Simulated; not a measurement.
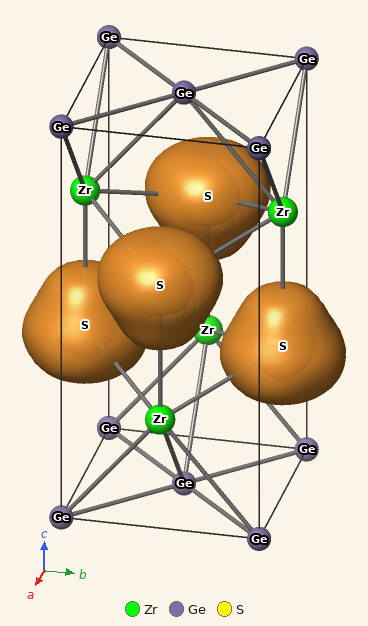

*ZrGeS. Isosurface of the electron localisation function at 0.75 (orange), seen at an oblique angle. Only the valence region is drawn (cores and ρ < 0.01 e/Å³ removed). Sticks mark near contacts.*

Space group P4/nmm; changed on purpose from its base cell (biaxial strain in the a-b plane, c and atoms relaxed: +2.0 %); computed pressure about −3 GPa in this cell.

All numbers below come from an electronic-structure code, DFT PBEsol, scalar-relativistic, plane waves, PAW.

Where are the electrons localised?

Answer. The surface consists of two regions wrapped around S (the valence shell of each), counted in one cell of 6 atoms. Regions shared between cells count once. Along the contacts the grid gives the following. Ge–Ge (2.60 Å): the ELF reaches about 0.55 near the midpoint. Zr–S (2.72 Å): the ELF peaks at about 0.90 in the valence shell of S, 0.9 Å from its nucleus, and is about 0.40 at the midpoint.

Timing: the PBEsol cell relaxation behind this (6 atoms in its input) took 1.7 min of wall time on one thread of Arm Neoverse V2, with a peak memory of 0.56 GiB. The host was shared, so the time is rough. The program was a development build.
